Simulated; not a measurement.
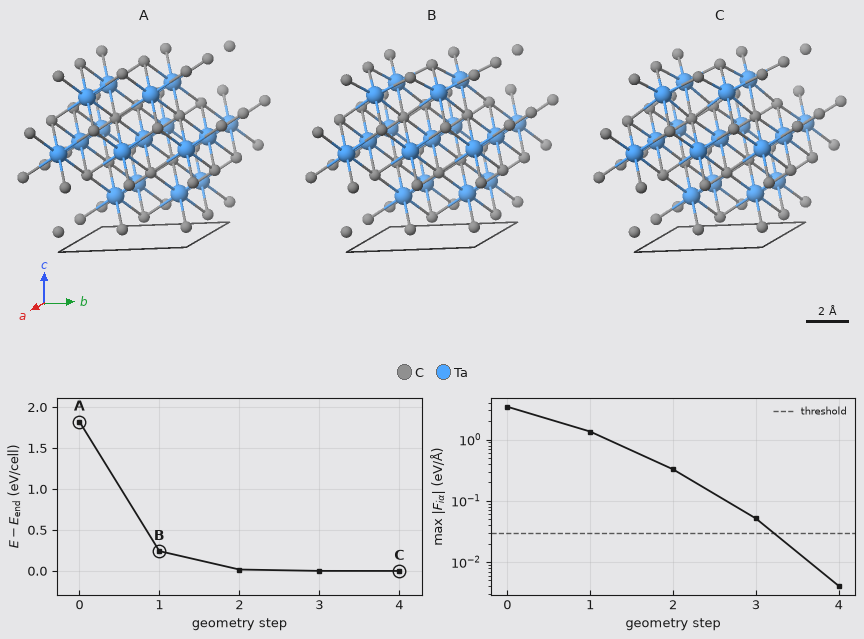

Frames of a constrained relaxation of a slab of composition Ta3C4 (cut from the Fm-3m phase), marked on the history of the run. Style: ball-and-stick. Shown: the cell of the calculation, outlined in the plane, without the vacuum (origin shifted), slightly off an axis.

Case: clean slab, lower half held. The slab is the (1 1 1) face of TaC. 12 atoms are held fixed.

These are results of DFT PBE+D3(BJ), scalar-relativistic, plane waves, PAW, not measurements. (plane-wave cutoff 420 eV; k-point mesh 6 × 6 × 1; occupations gaussian; smearing width 0.1 eV; no spin polarisation; dipole correction; atoms relaxed in a fixed cell; force threshold 0.03 eV/Å; at most 70 steps)

Describe the path.

Answer. Over 4 geometry steps the energy falls by 1.824 eV per cell of the calculation. The largest force component left free by the constraints goes from 3.4 to 0.0041 eV/Å. The largest moves, 0.15 Å, are those of C atoms. By element the largest moves are C 0.15 Å, Ta 0.13 Å. The lattice vectors keep their values. Among the contacts that change: C–Ta 2.222 → 2.073 Å, C–Ta 2.222 → 2.318 Å, Ta–Ta 3.143 → 3.221 Å, C–Ta 2.222 → 2.186 Å. Among the angles between lasting bonds that change: C–Ta–C 180.0° → 170.4°, Ta–C–Ta 90.0° → 98.6°, C–Ta–C 90.0° → 98.6°. The run may lie on a higher electronic state than the lowest, so the end point isn't shown to be the ground-state structure. The run took 74 s on 4 threads of Intel(R) Xeon(R) 6975P-C (Granite Rapids), with other jobs on the host, peak memory 2.6 GiB. From step 0 to 1: C atoms move most (0.18 Å), energy −1.581 eV per cell of the calculation. From step 1 to 4: C atoms move most (0.07 Å), energy −0.242 eV per cell of the calculation.
